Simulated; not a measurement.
# Ti2C: what the fields show

Input

```
crystal:
  lattice:
    - [3.0528071913, 0.0, 0.0]
    - [-1.5264035956, 0.8812695268, 4.7727429381]
    - [0.0, -5.287617161, 0.0]
  atoms:
    - { symbol: Ti, position: [0.8668282531, 0.741590411, 0.6287940938] }
    - { symbol: Ti, position: [0.370625779, 0.7333176532, 0.117023917] }
    - { symbol: Ti, position: [0.6293957965, 0.2598247046, 0.8813996026] }
    - { symbol: Ti, position: [0.1331501714, 0.2652672312, 0.3727823866] }
    - { symbol: C, position: [0.2530535553, 0.5041100014, 0.7490826194] }
    - { symbol: C, position: [0.7469464447, 0.4958899986, 0.2509173806] }
basis:
  ecutwfc: 420
kpoints:
  mp_grid: { grid: [12, 12, 8] }
hamiltonian:
  xc: pbesol
scf:
  occupations: { method: gaussian, width: 0.15 }
output:
  forces: true
  stress: true
  eigenvalues: true
  write_density: true
  write_potential: true
  elf: true
  volumetric_format: npy
```

Run with:

```sh
dft run input.yaml --threads 2 --pin off --max-ram 5120MiB --backend cpu --events-out ev --progress --plain --runs-dir out
```

Below, planes, directions and counts refer to the conventional cell (a = 3.05 Å, b = 5.09 Å, c = 5.29 Å, α = 99.97°, β = 90.00°, γ = 107.46°).

Space group P1; a cell that goes back to a database of computed crystals (as listed there, or changed since), not necessarily the ambient phase; not relaxed (largest force 0.6 eV/Å); computed without spin polarisation.

Computed with DFT PBEsol, scalar-relativistic, plane waves, PAW.

The density is the valence pseudo-density of a PAW calculation; it isn't the true density close to the nuclei.

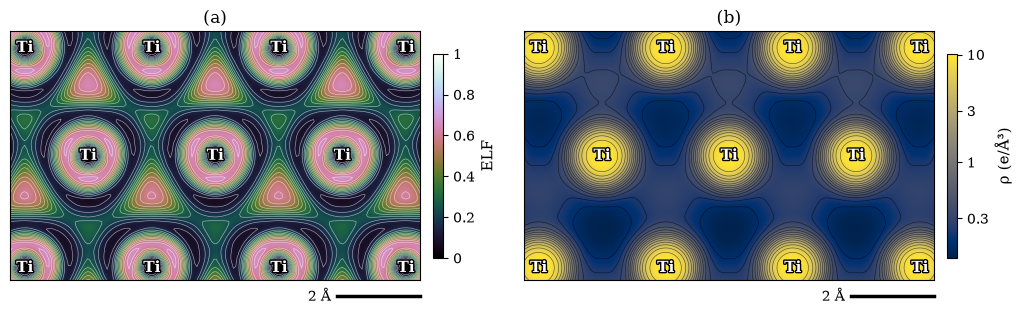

Figure 1. (a) ELF; (b) valence electron density on the (010) plane of the conventional cell.

Question: What do the fields say about this system?

Answer:
- The section cuts through Ti sites.
- Ti–Ti (3.01 Å): the density is about 0.21 e/Å³ at the midpoint; the ELF is about 0.30 at the midpoint; no shared electron pair shows on this line.
- Ti–Ti (3.05 Å): ρ is about 0.2 e/Å³ halfway; the ELF is about 0.30 at the midpoint; no shared electron pair shows on this line.
- Ti–Ti (3.10 Å): ρ is about 0.19 e/Å³ halfway; the ELF is about 0.30 at the midpoint: no shared electron pair shows on this line.
- Between the atoms the lowest density in this plane is 0.13 e/Å³.
- The features right at Ti lie inside the PAW spheres, where the map follows smoothed inner orbitals and isn't to be read closely.

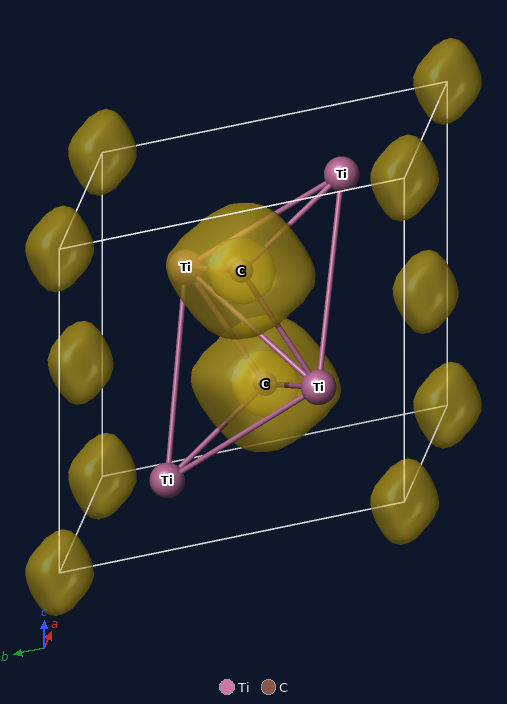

Figure 2. Isosurface of the ELF at 0.65 (yellow), seen at an oblique angle. Core shells and regions of very low density are left out. Sticks mark near contacts.

Question: What do the ELF domains correspond to?

Answer: The surface consists of two regions wrapped around C (the valence shell of each) and two pockets between the atoms, centred on no nucleus (multi-centre or interstitial), counted in one cell of 6 atoms. Any copies at cell faces, edges or corners count once. Along the contacts the grid gives the following. Ti–C (2.06 Å): the ELF peaks at about 0.75 in the valence shell of C, 0.7 Å from its nucleus, and is about 0.25 at the midpoint. Ti–Ti (2.84 Å): the ELF is about 0.20 at the midpoint; no localised pair shows between them.

Question: Does the calculation make it a metal, or give it a gap?

Answer: It is metallic or semimetallic at this level of theory: no gap opens.

Cost: the PBEsol single point behind this (6 atoms in its input) took 1.7 min (wall time) on 2 threads of Arm Neoverse V1, with a peak memory of 1.2 GiB. The host was shared, so the time is rough. The program was a development build.
